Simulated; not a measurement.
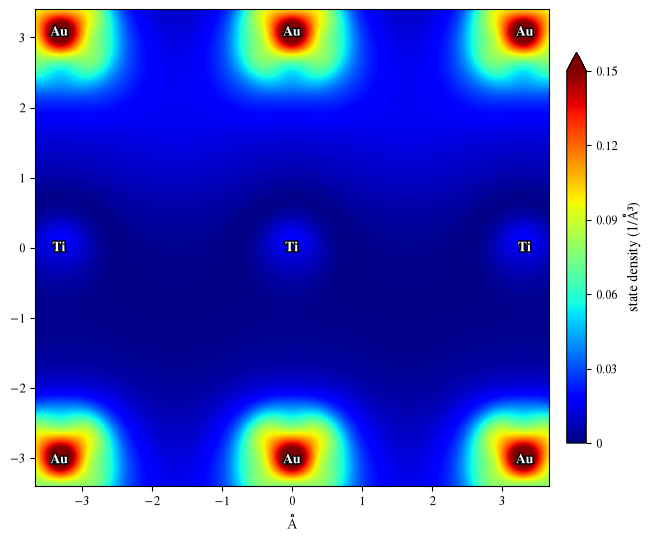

Figure. TiAu. Density of the Kohn–Sham states from −8.8 to −5.9 eV about the Fermi level (the lower third of the occupied valence band), scaled to one electron a cell: a map on the (100) plane of the conventional cell.

Space group P4/nmm; the calculation finds a residual pressure of about 3 GPa at this fixed cell. Spin-orbit coupling, left out here, splits and shifts the levels of such heavy elements, by tenths of an eV up to several eV. The cell comes from a database of computed structures, not from a measurement.

The calculation used DFT PBE, scalar-relativistic, plane waves, PAW.

In a PAW calculation such maps are meaningful between the atoms, not at the nuclei.

### What is the character of these states?

Projected on a minimal set of atomic orbitals (Löwdin), they are Au 5d (70 %) and Au 6s (20 %).
- In space (atomic cells sized by Bader volumes) the density divides as Au about 90 % and Ti about 10 %.
- It nearly vanishes midway along the shortest Ti–Ti contact.

Time and hardware: of two timed runs behind this (inputs of 4 atoms), the shorter took 24 s of wall time and the longer 67 s, on one thread of Arm Neoverse N1. The hosts were shared, and the program was a development build.
